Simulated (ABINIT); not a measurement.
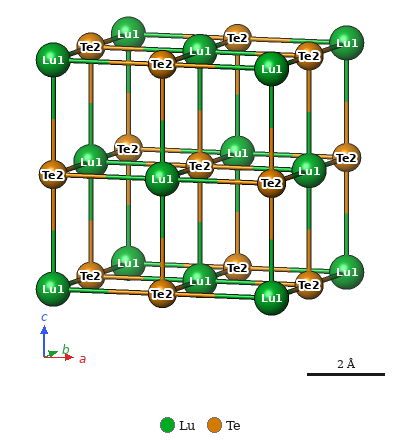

*The structure as given in the input (ball-and-stick view of the cell 4 times as large as that of the calculation, set on its symmetry axes, seen slightly off an axis; atoms are numbered from 1 in the order of the input).*

Near neighbours in the crystal (not all of them lie inside the picture): Lu has 6 Te at 3.02 Å; Te has 6 Lu at 3.02 Å.

## LuTe: optical-spectrum calculation (part 1 of 2)

The run: optical-spectrum calculation of LuTe (2 atoms in the cell). Method and program: Kohn-Sham DFT of a periodic cell, RPBE, PseudoDojo NC SR PBE v0.4 lanthanides 3+ (4f in core; v0.4.1 standard for the other elements), no spin polarisation (ABINIT 10.8.3).

The structure derives from an entry of the Crystallography Open Database. The geometry was changed: volume scaled by 1.04.

**The input**
```
# Datasets
ndtset 3

# Pseudopotentials
pp_dirpath "./"
pseudos "Lu.upf, Te.upf"

# Structure
structure "poscar:POSCAR"
natom 2
chkprim 0
chksymtnons 0
tolsym 1.0e-6

# Plane-wave basis
ecut 34.0

# k points
ngkpt 6 6 6
nshiftk 4
shiftk
     0.5000000000     0.5000000000     0.5000000000
     0.5000000000     0.0000000000     0.0000000000
     0.0000000000     0.5000000000     0.0000000000
     0.0000000000     0.0000000000     0.5000000000
istwfk *1

# Exchange and correlation
ixc 15

# Bands and occupations
occopt 3
tsmear 0.05 eV

# SCF cycle
nstep 80

# Output
iomode 3
prteig 0
prtebands 0

# Dataset 1: ground state
nband1 18
tolvrs1 1.0e-12
prtden1 1
prtwf1 0
kptopt1 1

# Dataset 2: empty bands at fixed density
iscf2 -3
getden2 1
nband2 26
nbdbuf2 4
tolwfr2 1.0e-12
nstep2 120
prtden2 0
kptopt2 1

# Dataset 3: wave functions and velocity matrix elements in the full zone
optdriver3 8
wfk_task3 "wfk_optics_fullbz"
getwfk3 2
nband3 22
kptopt3 1
prtevk3 1
inclvkb3 2
```

**File POSCAR**
```
LuTe
1.0
    0.0000000000      3.0197216031      3.0197216031
    3.0197216031      0.0000000000      3.0197216031
    3.0197216031      3.0197216031      0.0000000000
Lu Te
1 1
Direct
    0.0000000000      0.0000000000      0.0000000000  Lu
    0.5000000000      0.5000000000      0.5000000000  Te
```

**File optic.abi**
```
&FILES
 ddkfile_1 = 'runo_DS3_1_EVK.nc',
 ddkfile_2 = 'runo_DS3_2_EVK.nc',
 ddkfile_3 = 'runo_DS3_3_EVK.nc',
 wfkfile = 'runo_DS3_WFK.nc'
/
&PARAMETERS
 broadening = 0.001837,
 domega = 0.002,
 maxomega = 0.8,
 scissor = 0.000000,
 tolerance = 0.002
/
&COMPUTATIONS
 num_lin_comp = 1,
 lin_comp = 11,
 num_nonlin_comp = 0
/
```

Hardware: 1 thread of Arm Neoverse V1, 24 GiB of memory available, shared host.

Launched with:
```bash
abinit run.abi > log 2>&1
optic optic.abi > optic.log 2>&1
```

**The program's output**
```
.Version 10.8.3 of ABINIT
 DATASET    1 : space group Fm -3 m (#225); Bravais cF (face-center cubic)
================================================================================
 Values of the parameters that define the memory need for DATASET  1.
     intxc =       0    ionmov =       0      iscf =       7    lmnmax =       7
     lnmax =       7     mgfft =      45  mpssoang =       4    mqgrid =    3001
     natom =       2  nloc_mem =       1    nspden =       1   nspinor =       1
    nsppol =       1      nsym =      48    n1xccc =    2501    ntypat =       2
    occopt =       3   xclevel =       2
       mpw =        3544          nfft =       91125          nkpt =          28
================================================================================
================================================================================

 DATASET    2 : space group Fm -3 m (#225); Bravais cF (face-center cubic)
================================================================================
 Values of the parameters that define the memory need for DATASET  2.
     intxc =       0    ionmov =       0      iscf =      -3    lmnmax =       7
     lnmax =       7     mgfft =      45  mpssoang =       4    mqgrid =    3001
     natom =       2  nloc_mem =       1    nspden =       1   nspinor =       1
    nsppol =       1      nsym =      48    n1xccc =    2501    ntypat =       2
    occopt =       3   xclevel =       2
       mpw =        3544          nfft =       91125          nkpt =          28
================================================================================
================================================================================

 DATASET    3 : space group Fm -3 m (#225); Bravais cF (face-center cubic)
================================================================================
 Values of the parameters that define the memory need for DATASET  3.
     intxc =       0    ionmov =       0      iscf =       7    lmnmax =       7
     lnmax =       7     mgfft =      45  mpssoang =       4    mqgrid =    3001
     natom =       2  nloc_mem =       1    nspden =       1   nspinor =       1
    nsppol =       1      nsym =      48    n1xccc =    2501    ntypat =       2
    occopt =       3   xclevel =       2
       mpw =        3544          nfft =       91125          nkpt =          28
================================================================================
================================================================================

--------------------------------------------------------------------------------
------------- Echo of variables that govern the present computation ------------
--------------------------------------------------------------------------------
 -outvars: echo values of preprocessed input variables --------
            acell      1.0000000000E+00  1.0000000000E+00  1.0000000000E+00 Bohr
              amu      1.74967000E+02  1.27600000E+02
          chkprim           0
      chksymtnons           0
             ecut      3.40000000E+01 Hartree
           getden1          0
           getden2          1
           getden3          0
           getwfk1          0
           getwfk2          0
           getwfk3          2
             iscf1          7
             iscf2         -3
             iscf3          7
              ixc          15
           jdtset        1    2    3
         kptrlatt        6   -6    6     -6    6    6     -6   -6    6
          kptrlen      6.84773617E+01
            natom           2
            nband1         18
            nband2         26
            nband3         22
           nbdbuf1          0
           nbdbuf2          4
           nbdbuf3          0
           ndtset           3
            ngfft          45      45      45
             nkpt          28
            nstep1         80
            nstep2        120
            nstep3         80
             nsym          48
           ntypat           2
           occopt           3
        optdriver1          0
        optdriver2          0
        optdriver3          8
           prtden1          1
           prtden2          0
           prtden3          1
        prtebands           0
           prteig           0
           prtevk1          0
           prtevk2          0
           prtevk3          1
            prtwf1          0
            prtwf2          1
            prtwf3          1
            rprim      0.0000000000E+00  5.7064468063E+00  5.7064468063E+00
                       5.7064468063E+00  0.0000000000E+00  5.7064468063E+00
                       5.7064468063E+00  5.7064468063E+00  0.0000000000E+00
           shiftk      5.00000000E-01  5.00000000E-01  5.00000000E-01
          spgroup         225
           tolsym      1.00000000E-06
           tolvrs1     1.00000000E-12
           tolvrs2     0.00000000E+00
           tolvrs3     0.00000000E+00
           tolwfr1     0.00000000E+00
           tolwfr2     1.00000000E-12
           tolwfr3     0.00000000E+00
           tsmear      1.83746611E-03 Hartree
            typat      1  2
         wfk_task1          0
         wfk_task2          0
         wfk_task3          7
           xangst      0.0000000000E+00  0.0000000000E+00  0.0000000000E+00
                       3.0197216031E+00  3.0197216031E+00  3.0197216031E+00
            xcart      0.0000000000E+00  0.0000000000E+00  0.0000000000E+00
                       5.7064468063E+00  5.7064468063E+00  5.7064468063E+00
             xred      0.0000000000E+00  0.0000000000E+00  0.0000000000E+00
                       5.0000000000E-01  5.0000000000E-01  5.0000000000E-01
            znucl       71.00000   52.00000

================================================================================

 chkinp: Checking input parameters for consistency, jdtset=   1.

 chkinp: Checking input parameters for consistency, jdtset=   2.

 chkinp: Checking input parameters for consistency, jdtset=   3.

================================================================================
== DATASET  1 ==================================================================

--- !DatasetInfo
iteration_state: {dtset: 1, }
dimensions: {natom: 2, nkpt: 28, mband: 18, nsppol: 1, nspinor: 1, nspden: 1, mpw: 3544, }
cutoff_energies: {ecut:  34.0, pawecutdg:  -1.0, }
electrons: {nelect:   2.70000000E+01, charge:   0.00000000E+00, occopt:   3.00000000E+00, tsmear:   1.83746611E-03, }
meta: {optdriver: 0, ionmov: 0, optcell: 0, iscf: 7, paral_kgb: 0, }
...

 Exchange-correlation functional for the present dataset will be:
  GGA: RPBE functional - ixc=15
  Hammer, L. B. Hansen, and J. K. Norskov, PRB 59, 7413 (1999)

 Real(R)+Recip(G) space primitive vectors, cartesian coordinates (Bohr,Bohr^-1):
 R(1)=  0.0000000  5.7064468  5.7064468  G(1)= -0.0876202  0.0876202  0.0876202
 R(2)=  5.7064468  0.0000000  5.7064468  G(2)=  0.0876202 -0.0876202  0.0876202
 R(3)=  5.7064468  5.7064468  0.0000000  G(3)=  0.0876202  0.0876202 -0.0876202
 Unit cell volume ucvol=  3.7164416E+02 bohr^3
 Angles (23,13,12)=  6.00000000E+01  6.00000000E+01  6.00000000E+01 degrees

 getcut: wavevector=  0.0000  0.0000  0.0000  ngfft=  45  45  45
         ecut(hartree)=     34.000   => boxcut(ratio)=   2.07715

--- Pseudopotential description ------------------------------------------------
- pspini: atom type   1  psp file is ./Lu.upf
  71.00000  11.00000  180302                  znucl, zion, pspdat
12 -101130 3 -1 2032                          pspcod,pspxc,lmax,lloc,mmax
     nproj     2     2     2     1

- pspini: atom type   2  psp file is ./Te.upf
  52.00000  16.00000  171031                  znucl, zion, pspdat
12 -101130 2 -1 1294                          pspcod,pspxc,lmax,lloc,mmax
     nproj     2     2     2     0

   1.72133745E+03                                ecore*ucvol(ha*bohr**3)
--------------------------------------------------------------------------------

================================================================================

--- !BeginCycle
iteration_state: {dtset: 1, }
solver: {iscf: 7, nstep: 80, nline: 4, wfoptalg: 0, }
tolerances: {tolvrs: 1.00E-12, }
...

     iter   Etot(hartree)      deltaE(h)  residm     vres2
 ETOT  1  -152.25112511449    -1.523E+02 4.478E-01 3.297E+01
 ETOT  2  -152.32348162909    -7.236E-02 1.593E-02 5.247E+00
 ETOT  3  -152.32408572356    -6.041E-04 1.680E-03 6.843E-02
 ETOT  4  -152.32409394676    -8.223E-06 1.575E-03 1.353E-03
 ETOT  5  -152.32409437949    -4.327E-07 2.556E-03 6.238E-05
 ETOT  6  -152.32409442841    -4.892E-08 1.632E-03 4.891E-06
 ETOT  7  -152.32409443247    -4.057E-09 1.399E-03 5.460E-08
 ETOT  8  -152.32409443279    -3.241E-10 5.663E-04 6.224E-09
 ETOT  9  -152.32409443282    -2.709E-11 3.775E-04 8.987E-11
 ETOT 10  -152.32409443282    -4.093E-12 1.334E-04 1.309E-12
 ETOT 11  -152.32409443282     5.457E-12 8.289E-05 4.447E-13

 At SCF step   11       vres2   =  4.45E-13 < tolvrs=  1.00E-12 =>converged.

 Cartesian components of stress tensor (hartree/bohr^3)
  sigma(1 1)= -4.19762318E-05  sigma(3 2)=  0.00000000E+00
  sigma(2 2)= -4.19762318E-05  sigma(3 1)=  0.00000000E+00
  sigma(3 3)= -4.19762318E-05  sigma(2 1)=  0.00000000E+00
```

The ABINIT run behind this (2 atoms in its input) needed 4.1 min on one thread of Arm Neoverse V1. The machine was shared with other jobs.
